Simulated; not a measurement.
The structure in question:

```cif
data_structure
_symmetry_space_group_name_H-M 'I 4/m m m'
_symmetry_Int_Tables_number 139
_cell_length_a 3.0719
_cell_length_b 3.0719
_cell_length_c 14.2769
_cell_angle_alpha 90.000
_cell_angle_beta 90.000
_cell_angle_gamma 90.000
_cell_volume 134.73
loop_
_atom_site_label
_atom_site_type_symbol
_atom_site_symmetry_multiplicity
_atom_site_Wyckoff_symbol
_atom_site_fract_x
_atom_site_fract_y
_atom_site_fract_z
_atom_site_occupancy
Al1 Al 2 a 0.00000 0.00000 0.00000 1
Al2 Al 4 e 0.50000 0.50000 0.30619 1
Ru1 Ru 4 e 0.50000 0.50000 0.10545 1
```

> Work out the structure from the coordinates.

Composition: Al3Ru2. It is body-centred tetragonal, space group I4/mmm (No. 139). With Z = 2, the cell contains 6 Al, 4 Ru. The numbers of neighbours within bonding distance are Al 9 to 10 (mean 9.3) and Ru 8. Some metal-metal contacts may not be counted.

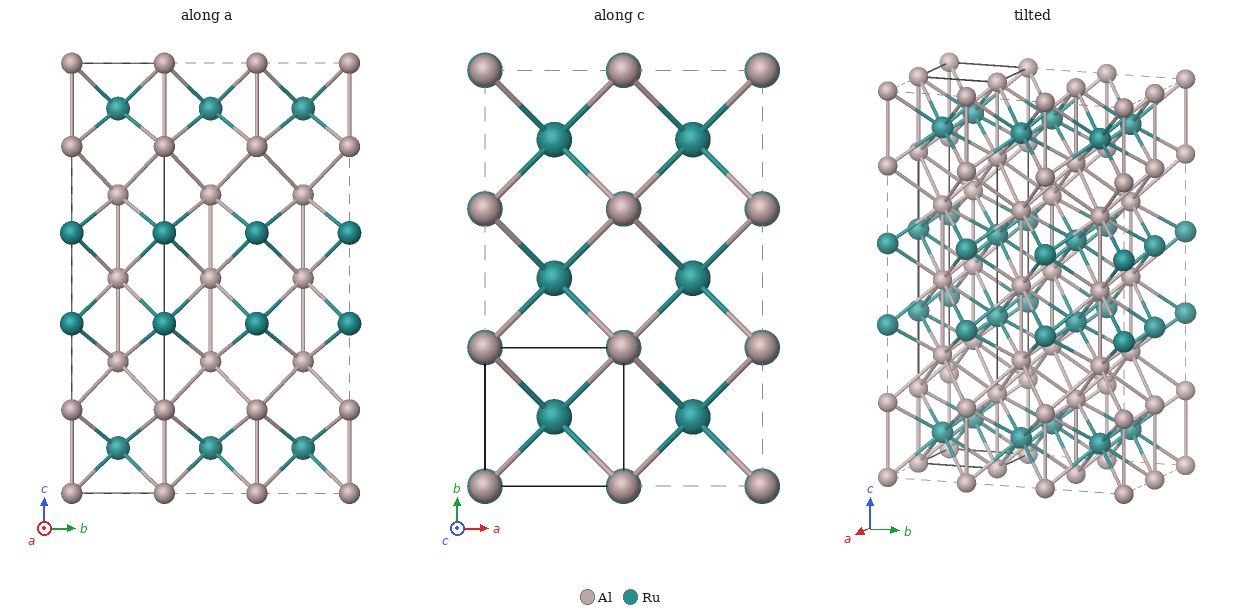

We look at a ball-and-stick model of the crystal along the a axis, along the c axis and slightly off an axis. The solid box is one conventional unit cell, and 2×3×1 cells are shown.

Its origin is a structure listed in the Materials Project. Earlier steps of the study may have refined or changed the cell and positions. A calculation with the program used it as input.

Timing: a run of the PBEsol single point behind this (5 atoms in its input) took 26 s on 2 threads of Arm Neoverse N1, with a peak memory of 0.7 GiB. Launch command: `dft run input.yaml --threads 2 --pin off --max-ram 7168MiB --backend cpu --events-out ev --progress --plain --runs-dir out`. The host was shared with other jobs. The program was a development build.
